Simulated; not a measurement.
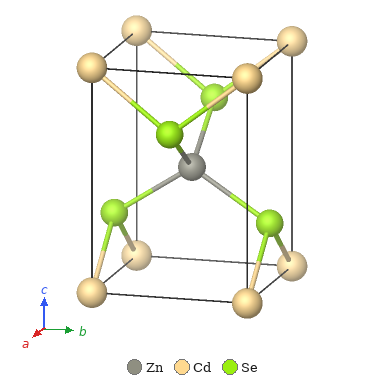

System: ZnCdSe₂, space group P-4m2 (No. 115). The picture shows the conventional cell.

Input of the run:
```
crystal:
  lattice:
    - [4.1236632851, 0.0, 0.0]
    - [0.0, 4.1236632851, 0.0]
    - [0.0, 0.0, 5.9051119948]
  atoms:
    - { symbol: Zn, position: [0.5, 0.5, 0.5] }
    - { symbol: Cd, position: [0.0, 0.0, 0.0] }
    - { symbol: Se, position: [0.0, 0.5, 0.7267077908] }
    - { symbol: Se, position: [0.5, 0.0, 0.2732922092] }
kpoints:
  mp_grid: { grid: [6, 6, 4] }
hamiltonian:
  xc: pbesol
scf:
  occupations: { method: fixed }
phonons:
  method: dfpt
  dielectric: true
  qpoints: [[0, 0, 0]]
  rigid_motions: translations
```

Run as:
```bash
dft run input.yaml --threads 2 --pin off --max-ram 2211MiB --backend cpu --events-out ev --progress --plain --runs-dir out
```

Computed with an electronic-structure code: perturbation theory at the zone centre of a relaxed insulator, optical modes (intensities summed over a level), dielectric tensors and Born charges, a negative frequency is imaginary, spin-unpolarised plane waves. Level: PBEsol.

```tsv
setting	value
periodic directions	3
potentials	PAW
wave cutoff	420 eV
k mesh	6×6×4
```

What does the calculation give for the infrared spectrum of the zone-centre phonons?

The strongest infrared line is at 177.7 cm⁻¹, followed by 195.0 (60 % of it), 201.8 (59 % of it) and 163.1 (15 % of it).

```tsv
frequency (cm⁻¹)	degeneracy	infrared ((debye/Å)²/amu)
51.7	2	0.024
163.1	1	0.992
177.7	2	6.65
182.6	1	0
195.0	1	4.02
201.8	2	3.95
```

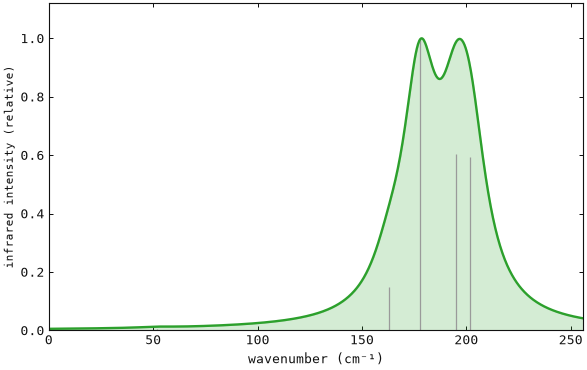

Lines are broadened by Lorentzians of 20 cm⁻¹ full width; the spectrum is scaled to its strongest line. These are zero-field (TO) frequencies; inactive modes don't show.

Keep in mind: response not fully shown to be converged on the k mesh.

Run time: the PBEsol phonon run behind this took 1.8 min (wall time) on 2 threads of Intel Xeon 6975P-C (Granite Rapids), with a peak memory of 1.4 GiB. The host was shared, and the program was a development build.
